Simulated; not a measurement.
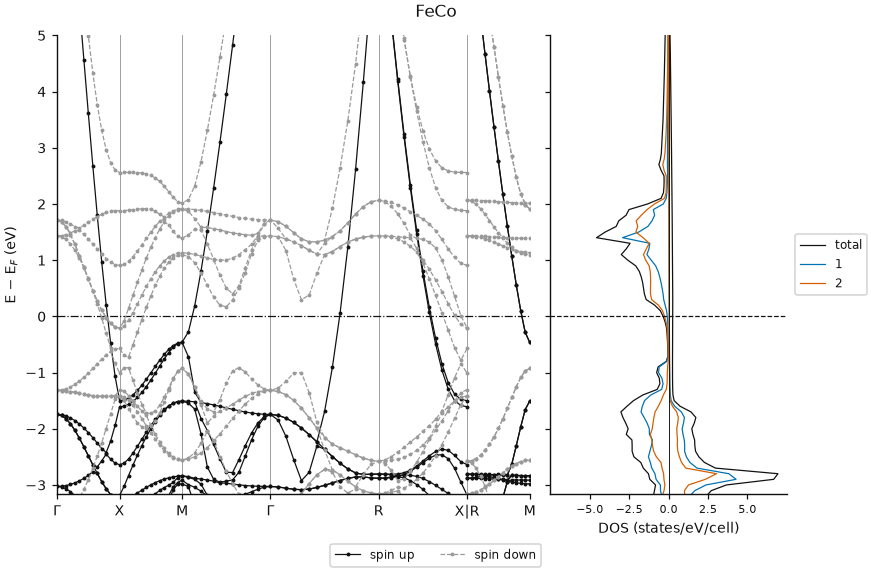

Band structure and density of states. Energies are counted from the Fermi level. The partial curves are projected on Löwdin-orthogonalised atomic shells. Spin-down states are drawn negative.

Calculation on FeCo, space group Pm-3m, 2 atoms in the cell, FeCo type.

Method: DFT r2SCAN, scalar-relativistic, plane waves, PAW, spin-polarised, 12×12×12 k mesh, 500 eV cutoff.

Assign each number in the legend. The candidates: Co 3d, Fe 3d.

1 is Co 3d; 2 is Fe 3d.

Is there a gap at the Fermi level?

A metal: 2 spin-up and 3 spin-down bands cross the Fermi level along this path.

The run behind this (2 atoms in its input, 2 SCF iterations) took 13 s of wall time on 4 threads of Arm Neoverse V2, with a peak memory of 0.5 GiB. The host was shared, and the program was a development build.
